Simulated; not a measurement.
Consider FeCo3.

Space group P4/mmm; the calculation finds a residual pressure of about 7 GPa at this fixed cell; spin-polarised. Net moment 7.3 μB in the 4-atom cell of the calculation; other magnetic orders weren't tried. The cell comes from a database of computed structures, not from a measurement.

```
Fe Co
1.0
     2.46601    0.00000    0.00000
     0.00000    2.46601    0.00000
     0.00000    0.00000    7.06346
Fe Co
1 3
Direct
  0.00000 0.00000 0.00000
  0.50000 0.50000 0.74540
  0.00000 0.00000 0.50000
  0.50000 0.50000 0.25460
```

These are results of an electronic-structure code, DFT PBE, scalar-relativistic, plane waves, PAW, not measurements.

### What makes up the frontier states of this crystal?

The calculation finds no gap at the Fermi level.
The states at the Fermi level: Co 3d (75 %) and Fe 3d (20 %) by Löwdin projection on a minimal orbital set; in space Co about 80 % and Fe about 20 %.

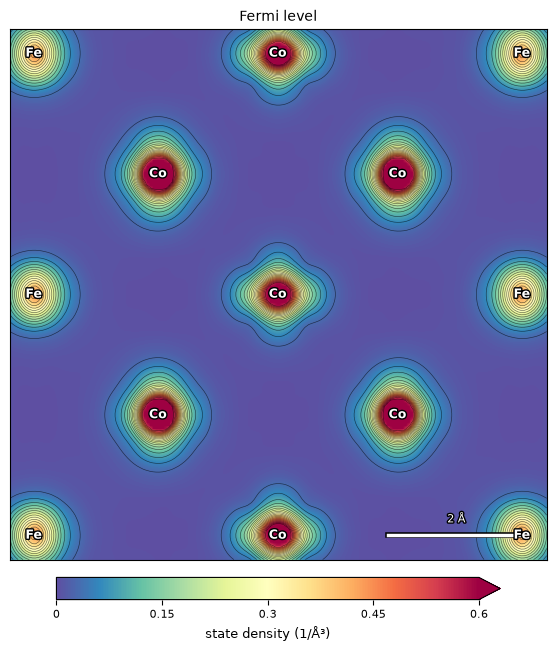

Computed densities of these states (window −0.25 to +0.25 eV about the Fermi level) on the (110) plane of the conventional cell.

Core electrons are frozen (PAW), so the fields are smoothed inside the atomic spheres.

Run time: 13 s on 2 threads of Intel(R) Xeon(R) Platinum 8488C (Sapphire Rapids), with other jobs on the host, peak memory 0.83 GiB.
